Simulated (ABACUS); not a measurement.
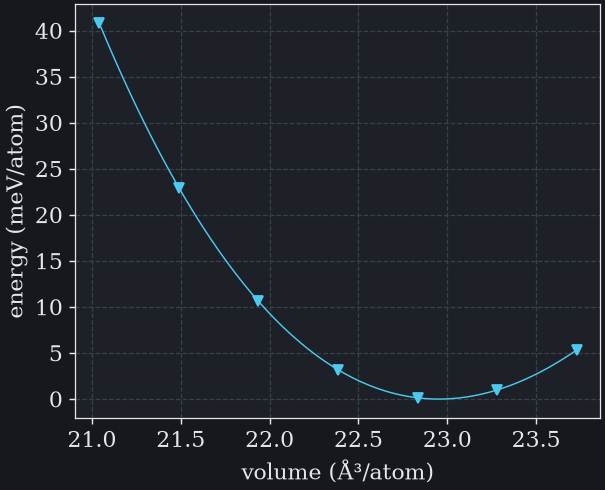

Caption: Energy against volume for SnP, space group I4mm (No. 107).

A third-order Birch–Murnaghan fit gives V0 = 22.95 Å³/atom, B0 = 69.4 GPa and B′ = 4.8. The energy is 40.80 meV/atom at volume 21.04 Å³/atom and 5.32 meV/atom at 23.73 Å³/atom; the lowest computed point is at volume 22.83 Å³/atom (0.14 meV/atom), and no other minimum shows.

Calculation (ABACUS 3.10.1): DFT in plane waves or numerical atomic orbitals with pseudopotentials, no spin polarisation; energies at scaled volumes of the given cell, shape and fractions fixed, counted from the fit's minimum, third-order Birch-Murnaghan fit. Level: PBE.

```csv
setting,value
k mesh,10×10×10
occupations,Fermi–Dirac
smearing width,0.05 eV
potentials,PseudoDojo NC SR 0.4.1 PBE standard
wave cutoff,1361 eV
density cutoff,5442 eV
program settings,basis TZDP
```

Starting cell:
```xyz
2
Lattice="-1.9203 1.9203 3.0350 1.9203 -1.9203 3.0350 1.9203 1.9203 -3.0350" Properties=species:S:1:pos:R:3 pbc="T T T"
Sn    0.0000    0.0000    0.0037
P     0.0000    0.0000    3.4684
```

Note: home made orbitals; the atomic fractions, and in a volume scan the shape, are frozen while scaling, which makes layered, chain and framework solids too stiff.

Input file:
```
INPUT_PARAMETERS
suffix              SnP
calculation         scf
basis_type          lcao
pseudo_dir          ./
orbital_dir         ./
symmetry            1
dft_functional      pbe
ecutwfc             100
pseudo_rcut         10
nspin               1
nbands              14
ks_solver           genelpa
smearing_method     fd
smearing_sigma      0.00367493
scf_thr             1e-07
scf_nmax            100
mixing_type         broyden
mixing_beta         0.7
cal_force           1
cal_stress          1
out_mul             1
```

Command:
```bash
OMP_NUM_THREADS=1 mpirun -np 4 abacus > log
```

Cost: 8 timed runs behind this (PBE equation of state; inputs of 2 atoms) needed 10 to 77 s of wall time each (median 11 s), on 4 MPI ranks of Intel Xeon Platinum 8581C (Emerald Rapids). The hosts were shared with other jobs.
